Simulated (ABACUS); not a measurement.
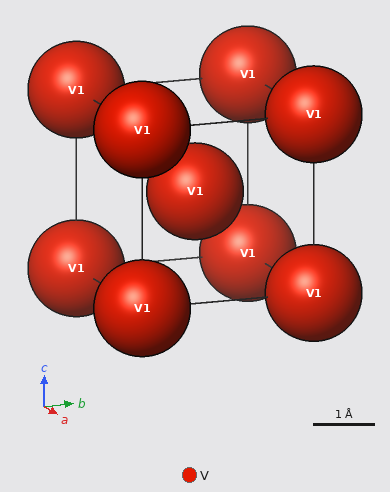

**Figure 1.** The structure as given in the input (spheres-only view of the cell 2 times as large as that of the calculation, set on its symmetry axes, seen slightly off an axis; atoms are numbered from 1 in the order of the input).

# Run report: V, band-structure run

- system: V (1 atom in the cell)
- method: Kohn-Sham DFT of a periodic cell, AM05, PseudoDojo NC SR 0.5 PBE standard, spin-polarised (ABACUS 3.10.1)

The structure derives from an entry of the Crystallography Open Database. It belongs to a series of runs on one base structure; here: bands on the converged density.

Log:
```
ABACUS v3.10.1

               Atomic-orbital Based Ab-initio Computation at UStc

 ------------------------------------------------------------------------------------

 READING GENERAL INFORMATION
                           global_out_dir = OUT.V/
                           global_in_card = INPUT
                               pseudo_dir = ./
                              orbital_dir =
                                    DSIZE = 4
                                    GSIZE = 1

 READING UNITCELL INFORMATION
                                    ntype = 1
                  lattice constant (Bohr) = 1.88973
              lattice constant (Angstrom) = 1

 READING ATOM TYPE 1
                               atom label = V
                      L=0, number of zeta = 1
                      L=1, number of zeta = 1
                      L=2, number of zeta = 1
             number of atom for this type = 1
               magnetization of element 1 = 2

                        TOTAL ATOM NUMBER = 1
DIRECT COORDINATES
    atom                   x                   y                   z     mag                  vx                  vy                  vz
taud_V1            0.0000000000        0.0000000000        0.0000000000  2.0000        0.0000000000        0.0000000000        0.0000000000

                          Volume (Bohr^3) = 93.7423
                             Volume (A^3) = 13.8912

 Lattice vectors: (Cartesian coordinate: in unit of a_0)
             -1.51435            +1.51435            +1.51435
             +1.51435            -1.51435            +1.51435
             +1.51435            +1.51435            -1.51435
 Reciprocal vectors: (Cartesian coordinate: in unit of 2 pi/a_0)
                   +0           +0.330175           +0.330175
            +0.330175                  +0           +0.330175
            +0.330175           +0.330175                  +0
 The esolver type has been set to : ksdft_pw

                PAO radial cut off (Bohr) = 10

 Read in pseudopotential file is V.upf
                     pseudopotential type = NC
          exchange-correlation functional = PBE
                 nonlocal core correction = 1
                        valence electrons = 13
                                     lmax = 2
                           number of zeta = 4
                     number of projectors = 6
                           L of projector = 0
                           L of projector = 0
                           L of projector = 1
                           L of projector = 1
                           L of projector = 2
                           L of projector = 2
 XC functional updated to : GGA_X_AM05+GGA_C_AM05
          exchange-correlation functional = GGA_X_AM05+GGA_C_AM05
     initial pseudo atomic orbital number = 10
 The readin total magnetization is 2

 SETUP THE ELECTRONS NUMBER
             electron number of element V = 13
       total electron number of element V = 13
            AUTOSET number of electrons:  = 13
                           occupied bands = 7
                                   NBANDS = 18
                                   NLOCAL = 9

%%%%%%%%%%%%%%%%%%%%%%%%%%%%%%%%%%%%%%%%%%%%%%%%%%%%%%%%%%%%%%%%%%%%%%%%%%%%%%%%%%%%%%%%%%%%%%%%%%%%%%%%%%
 Warning: the number of valence electrons in pseudopotential > 5 for V: [Ar] 3d3 4s2
 Pseudopotentials with additional electrons can yield (more) accurate outcomes, but may be less efficient.
 If you're confident that your chosen pseudopotential is appropriate, you can safely ignore this warning.
%%%%%%%%%%%%%%%%%%%%%%%%%%%%%%%%%%%%%%%%%%%%%%%%%%%%%%%%%%%%%%%%%%%%%%%%%%%%%%%%%%%%%%%%%%%%%%%%%%%%%%%%%%

 SETUP THE PLANE WAVE BASIS
 energy cutoff for charge/potential (unit:Ry) = 336
            fft grid for charge/potential = [ 30, 30, 30 ]
                        fft grid division = [ 1, 1, 1 ]
        big fft grid for charge/potential = [ 30, 30, 30 ]
                                     nbxx = 27000
                                     nrxx = 27000

 SETUP PLANE WAVES FOR CHARGE/POTENTIAL
                    number of plane waves = 9861
                         number of sticks = 623

 PARALLEL PW FOR CHARGE/POTENTIAL
     PROC   COLUMNS(POT)             PW
        1            623           9861
 --------------- sum -------------------
        1            623           9861
                            number of |g| = 130
                                  max |g| = 30.3063
                                  min |g| = 0

----------- Double Check Mixing Parameters Begin ------------
mixing_type: broyden
mixing_beta: 0.4
mixing_gg0: 1
mixing_gg0_min: 0.1
mixing_beta_mag: 1.6
mixing_gg0_mag: 0
mixing_ndim: 8
----------- Double Check Mixing Parameters End ------------

 SETUP K-POINTS
                                    nspin = 2
                                   nkstot = 62
K-POINTS DIRECT COORDINATES
 KPOINTS    DIRECT_X    DIRECT_Y    DIRECT_Z  WEIGHT
       1  0.00000000  0.00000000  0.00000000  1.0000
       2  0.05000000 -0.05000000  0.05000000  1.0000
       3  0.10000000 -0.10000000  0.10000000  1.0000
       4  0.15000000 -0.15000000  0.15000000  1.0000
       5  0.20000000 -0.20000000  0.20000000  1.0000
       6  0.25000000 -0.25000000  0.25000000  1.0000
       7  0.30000000 -0.30000000  0.30000000  1.0000
       8  0.35000000 -0.35000000  0.35000000  1.0000
       9  0.40000000 -0.40000000  0.40000000  1.0000
      10  0.45000000 -0.45000000  0.45000000  1.0000
      11  0.50000000 -0.50000000  0.50000000  1.0000
      12  0.45000000 -0.45000000  0.50000000  1.0000
      13  0.40000000 -0.40000000  0.50000000  1.0000
      14  0.35000000 -0.35000000  0.50000000  1.0000
      15  0.30000000 -0.30000000  0.50000000  1.0000
      16  0.25000000 -0.25000000  0.50000000  1.0000
      17  0.20000000 -0.20000000  0.50000000  1.0000
      18  0.15000000 -0.15000000  0.50000000  1.0000
      19  0.10000000 -0.10000000  0.50000000  1.0000
      20  0.05000000 -0.05000000  0.50000000  1.0000
      21  0.00000000  0.00000000  0.50000000  1.0000
      22  0.00000000  0.00000000  0.45000000  1.0000
      23  0.00000000  0.00000000  0.40000000  1.0000
      24  0.00000000  0.00000000  0.35000000  1.0000
      25  0.00000000  0.00000000  0.30000000  1.0000
      26  0.00000000  0.00000000  0.25000000  1.0000
      27  0.00000000  0.00000000  0.20000000  1.0000
      28  0.00000000  0.00000000  0.15000000  1.0000
      29  0.00000000  0.00000000  0.10000000  1.0000
      30  0.00000000  0.00000000  0.05000000  1.0000
[... 32 further k points ...]

           k-point number in this process = 16
       minimum distributed K point number = 15
                             nks(nspin=2) = 32
                          nkstot(nspin=2) = 124

[... K-POINTS CARTESIAN COORDINATES: 32 rows ...]

[... K-POINTS DIRECT COORDINATES: 32 rows ...]

 SETUP PLANE WAVES FOR WAVE FUNCTIONS
     energy cutoff for wavefunc (unit:Ry) = 84
              fft grid for wave functions = [ 30, 30, 30 ]
                    number of plane waves = 1721
                         number of sticks = 197

 PARALLEL PW FOR WAVE FUNCTIONS
     PROC   COLUMNS(POT)             PW
        1            197           1721
 --------------- sum -------------------
        1            197           1721

 SETUP NONLOCAL PSEUDOPOTENTIALS IN PLANE WAVE BASIS
 V non-local projectors:
 projector 1 L=0
 projector 2 L=0
 projector 3 L=1
 projector 4 L=1
 projector 5 L=2
 projector 6 L=2
      TOTAL NUMBER OF NONLOCAL PROJECTORS = 18

 Init Non-Local PseudoPotential table :
 Init Non-Local-Pseudopotential done.

                                     npwx = 1264

 Make real space PAO into reciprocal space.
       max mesh points in Pseudopotential = 1001
     dq(describe PAO in reciprocal space) = 0.01
                                    max q = 1104

 number of pseudo atomic orbitals for V is 4
WARNING: norm of atomic wavefunction # 3 of atomic type V is 0.999996, renormalized
WARNING: norm of atomic wavefunction # 4 of atomic type V is 0.999746, renormalized

 -------------------------------------------
 NONSELF-CONSISTENT
 -------------------------------------------
                                 init_chg = file
 try to read charge from file
 Read in the charge density: OUT.V//V-CHARGE-DENSITY.restart

 PW ALGORITHM --------------- ION=   1  ELEC=   1--------------------------------
 k(1/124) Iter steps (avg)=11 threshold=1e-07
 k(2/124) Iter steps (avg)=11 threshold=1e-07
 k(3/124) Iter steps (avg)=10 threshold=1e-07
 k(4/124) Iter steps (avg)=12 threshold=1e-07
 k(5/124) Iter steps (avg)=17 threshold=1e-07
 k(6/124) Iter steps (avg)=11 threshold=1e-07
 k(7/124) Iter steps (avg)=10 threshold=1e-07
 k(8/124) Iter steps (avg)=11 threshold=1e-07
 k(9/124) Iter steps (avg)=15 threshold=1e-07
 k(10/124) Iter steps (avg)=20 threshold=1e-07
 k(11/124) Iter steps (avg)=21 threshold=1e-07
 k(12/124) Iter steps (avg)=20 threshold=1e-07
 k(13/124) Iter steps (avg)=15 threshold=1e-07
 k(14/124) Iter steps (avg)=16 threshold=1e-07
 k(15/124) Iter steps (avg)=18 threshold=1e-07
 k(16/124) Iter steps (avg)=17 threshold=1e-07
 k(17/124) Iter steps (avg)=12 threshold=1e-07
 k(18/124) Iter steps (avg)=11 threshold=1e-07
 k(19/124) Iter steps (avg)=11 threshold=1e-07
 k(20/124) Iter steps (avg)=20 threshold=1e-07
 k(21/124) Iter steps (avg)=18 threshold=1e-07
 k(22/124) Iter steps (avg)=10 threshold=1e-07
 k(23/124) Iter steps (avg)=10 threshold=1e-07
 k(24/124) Iter steps (avg)=10 threshold=1e-07
 k(25/124) Iter steps (avg)=15 threshold=1e-07
 k(26/124) Iter steps (avg)=22 threshold=1e-07
 k(27/124) Iter steps (avg)=23 threshold=1e-07
 k(28/124) Iter steps (avg)=21 threshold=1e-07
 k(29/124) Iter steps (avg)=18 threshold=1e-07
 k(30/124) Iter steps (avg)=16 threshold=1e-07
 k(31/124) Iter steps (avg)=18 threshold=1e-07
 k(32/124) Iter steps (avg)=18 threshold=1e-07
[... levels at 32 k points of this process ...]

          total magnetism (Bohr mag/cell) = -0.000834586
       absolute magnetism (Bohr mag/cell) = 0.000902773
                        nelec for spin up = 6.49958
                      nelec for spin down = 6.50042

 Density error is 0.00000000000
                          Error Threshold = 1.00000000000e-07
----------------------------------------------------------
     Energy           Rydberg                 eV
----------------------------------------------------------
 E_KohnSham     -147.3316589214      -2004.5500571240
 E_KS(sigma->0) -147.3307419077      -2004.5375805125
 E_Harris       -147.3316589214      -2004.5500571240
 E_band         -11.2269623059       -152.7506585915
 E_one_elec     -46.4262640486       -631.6617279141
 E_Hartree      29.0385294160        395.0894615978
 E_xc           -22.4834117109       -305.9025097475
 E_Ewald        -107.4586785505      -1462.0503278371
 E_entropy(-TS) -0.0018340274        -0.0249532231
 E_descf        0.0000000000         0.0000000000
 E_exx          0.0000000000         0.0000000000
 E_Fermi        1.2028326947         16.3653783880
----------------------------------------------------------

 charge density convergence is achieved
 final etot is -2004.5500571 eV
 EFERMI = 16.365378388 eV

 STATE ENERGY(eV) AND OCCUPATIONS    NSPIN == 2
SPIN UP :
 1/16 kpoint (Cartesian) = 0.0000 0.0000 0.0000 (1205 pws)
       1       -47.7302      0.0161290
       2       -21.1006      0.0161290
       3       -21.1006      0.0161290
       4       -21.1006      0.0161290
       5        9.38263      0.0161290
       6        16.3828     0.00667564
       7        16.3828     0.00667561
       8        16.3828     0.00667555
       9        18.3116    2.00696e-19
      10        18.3116    2.00696e-19
      11        36.2401        0.00000
      12        36.2401        0.00000
      13        36.2401        0.00000
      14        42.8057        0.00000
      15        42.8057        0.00000
      16        46.4519        0.00000
      17        46.4519        0.00000
      18        46.4519        0.00000

 2/16 kpoint (Cartesian) = 0.0000 0.033017 0.0000 (1229 pws)
       1       -47.7217      0.0161290
       2       -21.1296      0.0161290
       3       -21.1136      0.0161290
       4       -21.1136      0.0161290
       5        9.57912      0.0161290
       6        16.3697     0.00771270
       7        16.3697     0.00771264
       8        16.4528     0.00238917
       9        18.1570    4.42011e-18
      10        18.3694    6.31852e-20
      11        35.7301        0.00000
      12        36.3818        0.00000
      13        36.3818        0.00000
      14        41.6148        0.00000
      15        43.8155        0.00000
      16        44.9160        0.00000
      17        44.9160        0.00000
      18        46.4375        0.00000

 3/16 kpoint (Cartesian) = 0.0000 0.066035 0.0000 (1229 pws)
       1       -47.6973      0.0161290
       2       -21.2093      0.0161290
       3       -21.1515      0.0161290
       4       -21.1515      0.0161290
       5        10.1464      0.0161290
       6        16.3514     0.00918325
       7        16.3514     0.00918325
       8        16.6583    4.58918e-05
       9        17.7163    2.97463e-14
      10        18.5283    2.63350e-21
      11        34.7647        0.00000
      12        36.5905        0.00000
      13        36.5905        0.00000
      14        39.3729        0.00000
      15        43.4284        0.00000
      16        43.4284        0.00000
      17        46.2530        0.00000
      18        46.4035        0.00000

 4/16 kpoint (Cartesian) = 0.0000 0.099052 0.0000 (1217 pws)
       1       -47.6603      0.0161290
       2       -21.3200      0.0161290
       3       -21.2114      0.0161290
       4       -21.2114      0.0161290
       5        11.0146      0.0161290
       6        16.3793     0.00694788
       7        16.3793     0.00694774
       8        16.9849    6.71016e-08
       9        17.0540    1.68414e-08
      10        18.7529    2.95036e-23
      11        33.8995        0.00000
      12        36.2162        0.00000
      13        36.2162        0.00000
      14        37.1432        0.00000
      15        43.0201        0.00000
      16        43.0201        0.00000
      17        46.3738        0.00000
      18        49.4865        0.00000

 5/16 kpoint (Cartesian) = 0.0000 0.13207 0.0000 (1216 pws)
       1       -47.6154      0.0161290
       2       -21.4368      0.0161290
       3       -21.2881      0.0161290
       4       -21.2881      0.0161290
       5        12.0502      0.0161290
       6        16.2609      0.0143528
       7        16.5129    0.000802269
       8        16.5129    0.000802269
       9        17.4081    1.41390e-11
      10        19.0239    1.30637e-25
      11        33.2728        0.00000
      12        34.9075        0.00000
      13        34.9075        0.00000
      14        35.3310        0.00000
      15        43.9942        0.00000
      16        43.9942        0.00000
      17        46.3833        0.00000
      18        51.0545        0.00000

 6/16 kpoint (Cartesian) = 0.0000 0.16509 0.0000 (1208 pws)
       1       -47.5679      0.0161290
       2       -21.5380      0.0161290
       3       -21.3749      0.0161290
       4       -21.3749      0.0161290
       5        13.0202      0.0161290
       6        15.4332      0.0161290
       7        16.7996    2.73000e-06
       8        16.7996    2.73000e-06
       9        17.8937    8.56430e-16
      10        19.4274    4.08815e-29
      11        32.8697        0.00000
      12        33.0896        0.00000
      13        33.0896        0.00000
      14        34.1297        0.00000
      15        45.8573        0.00000
      16        45.8573        0.00000
      17        46.4713        0.00000
      18        49.0792        0.00000

[... levels at 26 further k points ...]

 --------------------------------------------
 !FINAL_ETOT_IS -2004.550057124038 eV
 --------------------------------------------

 Output bands in file: OUT.V/BANDS_1.dat

 Output bands in file: OUT.V/BANDS_2.dat
```

Standard output:
```
ABACUS v3.10.1

               Atomic-orbital Based Ab-initio Computation at UStc

 dft_functional readin is: GGA_X_AM05+GGA_C_AM05
 dft_functional in pseudopot file is: PBE
 Please make sure this is what you need

%%%%%%%%%%%%%%%%%%%%%%%%%%%%%%%%%%%%%%%%%%%%%%%%%%%%%%%%%%%%%%%%%%%%%%%%%%%%%%%%%%%%%%%%%%%%%%%%%%%%%%%%%
 Warning: the number of valence electrons in pseudopotential > 5 for V: [Ar] 3d3 4s2
 Pseudopotentials with additional electrons can yield (more) accurate outcomes, but may be less efficient.
 If you're confident that your chosen pseudopotential is appropriate, you can safely ignore this warning.
%%%%%%%%%%%%%%%%%%%%%%%%%%%%%%%%%%%%%%%%%%%%%%%%%%%%%%%%%%%%%%%%%%%%%%%%%%%%%%%%%%%%%%%%%%%%%%%%%%%%%%%%%

 UNIFORM GRID DIM        : 30 * 30 * 30
 UNIFORM GRID DIM(BIG)   : 30 * 30 * 30
func,idGGA_X_AM05 120
func,idGGA_C_AM05 135
 ---------------------------------------------------------
 ---------------------------------------------------------
 SPIN    KPOINTS         PROCESSORS  THREADS
 2       124             4           4
 ---------------------------------------------------------
 Use plane wave basis
 ---------------------------------------------------------
 ELEMENT NATOM       XC
 V       1
 ---------------------------------------------------------
 Initial plane wave basis and FFT box
 ---------------------------------------------------------
 -------------------------------------------
 NONSELF-CONSISTENT :
 -------------------------------------------
 START CHARGE      : file
 ITER      TMAG       AMAG        ETOT/eV          EDIFF/eV         DRHO     TIME/s
 DA1     -8.35e-04   9.03e-04  -2.00455006e+03   0.00000000e+00   0.0000e+00   3.26
```

This output came from the following input.

Input:
```
INPUT_PARAMETERS
suffix              V
calculation         nscf
basis_type          pw
pseudo_dir          ./
symmetry            -1
dft_functional      GGA_X_AM05+GGA_C_AM05
ecutwfc             84.0
pseudo_rcut         10
nspin               2
nbands              18
ks_solver           dav
smearing_method     fd
smearing_sigma      0.00367493
scf_thr             1e-08
scf_nmax            100
mixing_type         broyden
mixing_beta         0.4
init_chg            file
pw_diag_thr         1e-07
out_band            1
kpar                4
```

File STRU:
```
ATOMIC_SPECIES
V 50.9415 V.upf

LATTICE_CONSTANT
1.8897261246

LATTICE_VECTORS
-1.5143500000 1.5143500000 1.5143500000
1.5143500000 -1.5143500000 1.5143500000
1.5143500000 1.5143500000 -1.5143500000

ATOMIC_POSITIONS
Direct

V
0.0
1
0.0000000000 0.0000000000 0.0000000000 1 1 1 mag 2
```

File KPT:
```
K_POINTS
8
Line
0.00000000 0.00000000 0.00000000 10 // G
0.50000000 -0.50000000 0.50000000 10 // H
0.00000000 0.00000000 0.50000000 10 // N
0.00000000 0.00000000 0.00000000 10 // G
0.25000000 0.25000000 0.25000000 10 // P
0.50000000 -0.50000000 0.50000000 1 // H
0.25000000 0.25000000 0.25000000 10 // P
0.00000000 0.00000000 0.50000000 1 // N
```

Launched with:
```bash
OMP_NUM_THREADS=1 mpirun -np 4 abacus > log
```

Key numbers:

```csv
quantity,value
outcome,converged
space group (tolerance 0.01 Å),Im-3m (229)
electrons treated,13
Fermi energy of the self-consistent step,15.967 eV
net moment of the cell,0.00 μB
integrated absolute moment,0.00 μB
hardware,"4 threads of Intel Xeon (Sapphire Rapids), 16 GiB of memory available, shared host"
wall time,3.6 s (CPU time 14 s)
peak memory,0.36 GiB
```
